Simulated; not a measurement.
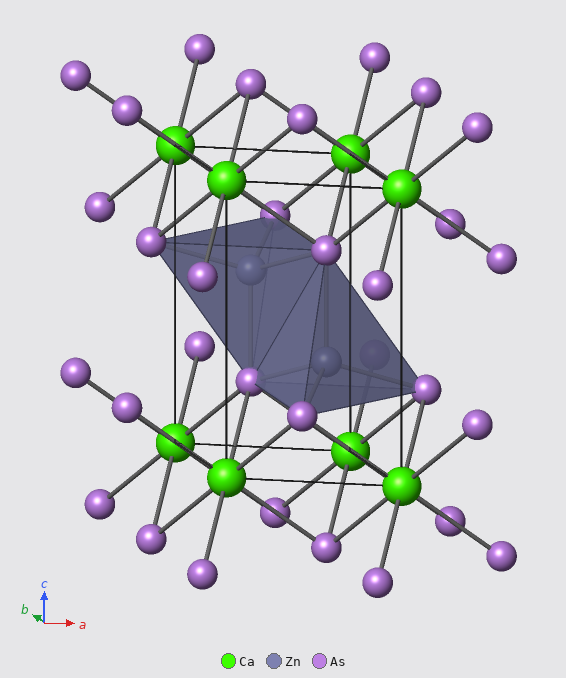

An orthographic polyhedral view of the structure, slightly off an axis. The frame is the conventional unit cell; atoms at its boundary are shown with their periodic copies. Some neighbours outside the box are added.

CaZn₂As₂, CaAl₂Si₂ type, space group P-3m1 (No. 164), a = 4.036 Å, b = 4.036 Å, c = 6.800 Å, α = 90.00°, β = 90.00°, γ = 120.00°. The initial geometry was a structure based on an entry of the Crystallography Open Database. The cell was then strained or its atoms displaced on purpose. It went into a calculation with the program.

This one geometry was computed with an electronic-structure code (DFT, plane waves, PAW) at three levels of theory: HSE06, r2SCAN and PBE. It was relaxed with r2SCAN and then strained.

### Which level gives the highest pressure at this volume, and what does that say about its equilibrium volume?

Highest: HSE06 (7.7 GPa) and PBE (8.1 GPa), which points to the largest equilibrium volume. Lowest, with the smallest volume: r2SCAN (6.4 GPa). Levels within 0.5 GPa of each other can't be told apart.

### How does the band gap change with the level of theory?

PBE: a gap of 0.62 eV, indirect; r2SCAN: a gap of 0.95 eV, indirect; HSE06: a gap of 1.26 eV, indirect.

### Collect the results in a table.

| level | cutoff (eV) | k-mesh of the run's cell | gap (eV) | pressure (GPa) |
| --- | --- | --- | --- | --- |
| HSE06 | 420 | 6×6×2 | 1.26 | 7.7 |
| r2SCAN | 500 | 12×12×4 | 0.95 | 6.4 |
| PBE | 420 | 12×12×4 | 0.62 | 8.1 |

Gaps are taken on the k-mesh, the band path or extra points of each run.

Wall times with 5 atoms in the input: PBE single point, 5.5 s; r2SCAN single point, 12 s; HSE06 single point, 69 s. They ran on 4 threads of Arm Neoverse V1. Launch command: `dft run input.yaml --threads 4 --pin off --max-ram 4608MiB --backend cpu --events-out ev --progress --plain --runs-dir out`. Each time covers all that its run computed. The hosts were shared, so the times are rough. The program was a development build.
